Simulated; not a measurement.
```
CELL_PARAMETERS angstrom
3.93642 0.00000 0.00000
0.00000 3.93642 0.00000
0.00000 0.00000 28.37656
ATOMIC_POSITIONS crystal
Ti 0.50000 0.50000 0.00910
O 0.00000 0.50000 0.00716
O 0.50000 0.00000 0.00716
Sr 0.00000 0.00000 0.07978
O 0.50000 0.50000 0.07502
Ti 0.50000 0.50000 0.14965
O 0.00000 0.50000 0.14504
O 0.50000 0.00000 0.14504
Sr 0.00000 0.00000 0.21958
O 0.50000 0.50000 0.21501
Ti 0.50000 0.50000 0.28988
O 0.00000 0.50000 0.28519
O 0.50000 0.00000 0.28519
Sr 0.00000 0.00000 0.35961
O 0.50000 0.50000 0.35518
Ti 0.50000 0.50000 0.43027
O 0.00000 0.50000 0.42551
O 0.50000 0.00000 0.42551
Sr 0.00000 0.00000 0.49922
O 0.50000 0.50000 0.49542
Ti 0.50000 0.50000 0.57191
O 0.00000 0.50000 0.56658
O 0.50000 0.00000 0.56658
Sr 0.00000 0.00000 0.63532
O 0.50000 0.50000 0.63639
Rh 0.50000 0.50000 0.73775
Rh 0.00000 0.00000 0.74263
Rh 0.00000 0.50000 0.80296
Rh 0.50000 0.00000 0.80296
Rh 0.50000 0.50000 0.86901
Rh 0.00000 0.00000 0.87034
Rh 0.00000 0.50000 0.93447
Rh 0.50000 0.00000 0.93447
```

Computed pressure about −2 GPa in this cell; computed without spin polarisation.

All numbers below come from DFT PBE, scalar-relativistic, plane waves, PAW.

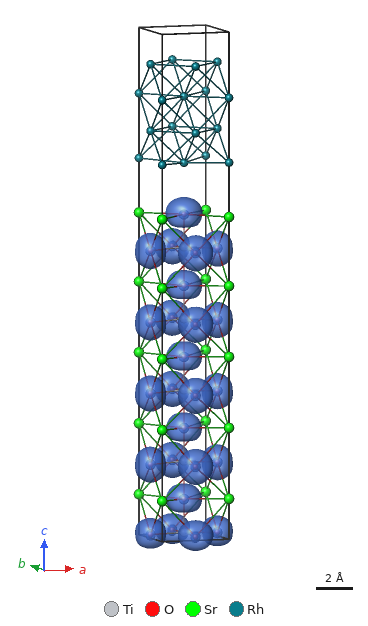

Sr₅Ti₅Rh₈O₁₅ (interface cell). Isosurface of the electron localisation function at 0.6 (blue), seen slightly off an axis. Only the valence region is drawn (cores and ρ < 0.01 e/Å³ removed). Sticks mark near contacts.

Question: What do the ELF domains correspond to?

Answer: The ELF exceeds this value in 15 regions wrapped around O (the valence shell of each), counted in one cell of 33 atoms. Any copies at cell faces, edges or corners count once.

Values along the shortest contacts:
Ti–O (1.83 Å): the ELF peaks at about 0.80 in the valence shell of O, 0.5 Å from its nucleus, and is about 0.30 at the midpoint (no shared electron pair shows on this line). Rh–O (2.06 Å): the ELF peaks at about 0.80 in the valence shell of O, 0.6 Å from its nucleus, and is about 0.15 at the midpoint.

The PBE cell relaxation behind this (33 atoms in its input) needed 34 min of wall time on 8 threads of AMD EPYC (Zen 3), with a peak memory of 4 GiB. Launch command: `dft run input.yaml --threads 8 --pin off --max-ram 20480MiB --backend cpu --events-out ev --progress --plain --runs-dir out`. The host was shared, and the program was a development build.
